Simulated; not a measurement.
```xyz
12
Lattice="4.3376 0.0000 0.0000 -2.1688 3.7564 0.0000 0.0000 0.0000 21.9887" Properties=species:S:1:pos:R:3 pbc="T T T"
I     0.0000    0.0000    0.0000
I     2.1688    1.2521    7.3295
I     0.0000    2.5043   14.6592
As    0.0000    2.5043    3.6649
As    0.0000    0.0000   10.9944
As    2.1688    1.2521   18.3239
Ca    2.1688    1.2521    2.2435
Ca    0.0000    2.5043    9.5732
Ca    0.0000    0.0000   16.9027
Ca    0.0000    0.0000    5.0860
Ca    2.1688    1.2521   12.4155
Ca    0.0000    2.5043   19.7452
```

Space group R-3m.

These are results of Kohn-Sham DFT of a periodic cell, PBE, built-in PAW, not measurements.

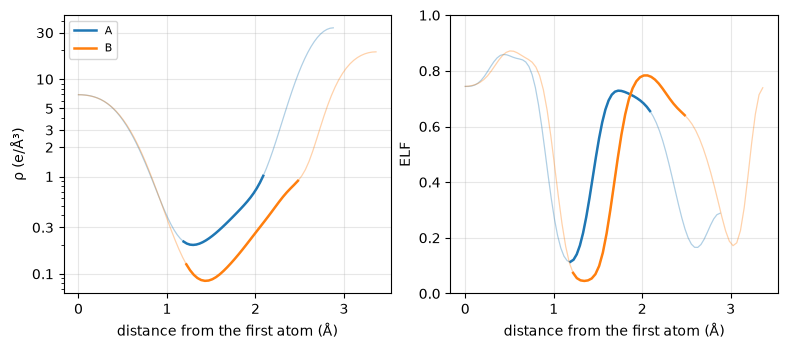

Ca2AsI. Valence pseudo-density and electron localisation function along straight lines between neighbouring atoms. Thin, pale parts lie inside the atomic spheres.

In a PAW calculation such maps are meaningful between the atoms, not at the nuclei.

> Which curve belongs to which contact (Ca–As and Ca–I)? The first atom named is at distance zero.

Curve A: Ca–As (2.88 Å): ρ at the midpoint is about 0.22 e/Å³, with its minimum of 0.2 e/Å³ about 1.3 Å from Ca; the ELF peaks at about 0.75 in the valence shell of As, 1.2 Å from its nucleus, and is about 0.40 at the midpoint. Curve B: Ca–I (3.36 Å): the density is about 0.12 e/Å³ at the midpoint, with its minimum of 0.08 e/Å³ about 1.4 Å from Ca; the ELF peaks at about 0.80 in the valence shell of I, 1.3 Å from its nucleus, and drops to about 0.05 between the two atoms; a largely ionic contact.

Time and hardware: the PBE single point behind this (4 atoms in its input) needed 5.9 s on 2 threads of Arm Neoverse V2, with a peak memory of 0.47 GiB. Command: `dft run input.yaml --threads 2 --pin off --max-ram 5120MiB --backend cpu --events-out ev --progress --plain --runs-dir out`. The host was shared with other jobs. The program was a development build.
